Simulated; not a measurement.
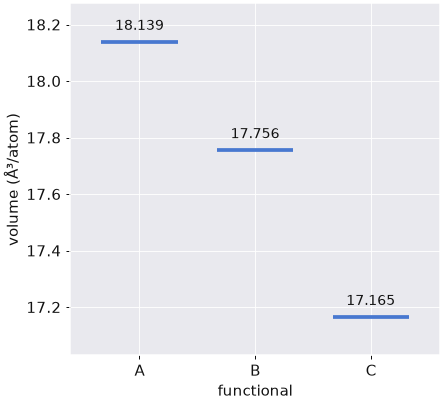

The picture above shows the volume by functional for RbCdF₃, space group Pm-3m (No. 221). The labels are replaced by letters. In alphabetical order the cases are: PBE; PBE+D3(BJ); PBEsol.

Cell as given: a = 4.425 Å, b = 4.425 Å, c = 4.425 Å, α = 90.00°, β = 90.00°, γ = 90.00°; 5 atoms.

How it was computed, with an electronic-structure code: volume and cell lengths of one structure relaxed by several density functionals; plane waves with PAW datasets, Γ-centred k mesh. All runs: no spin polarisation.

- occupations: Gaussian
- smearing width: 0.02 eV

The space group named is that of the starting cell.

Question: Which letter stands for which functional?

Answer: A: PBE (18.1 Å³/atom); B: PBE+D3(BJ) (17.8 Å³/atom); C: PBEsol (17.2 Å³/atom).

Cost: 3 of the runs behind this (inputs of 5 atoms) needed 15 to 19 s of wall time each, on one thread of Arm Neoverse V1. The hosts were shared, so the times are rough. The program was a development build.
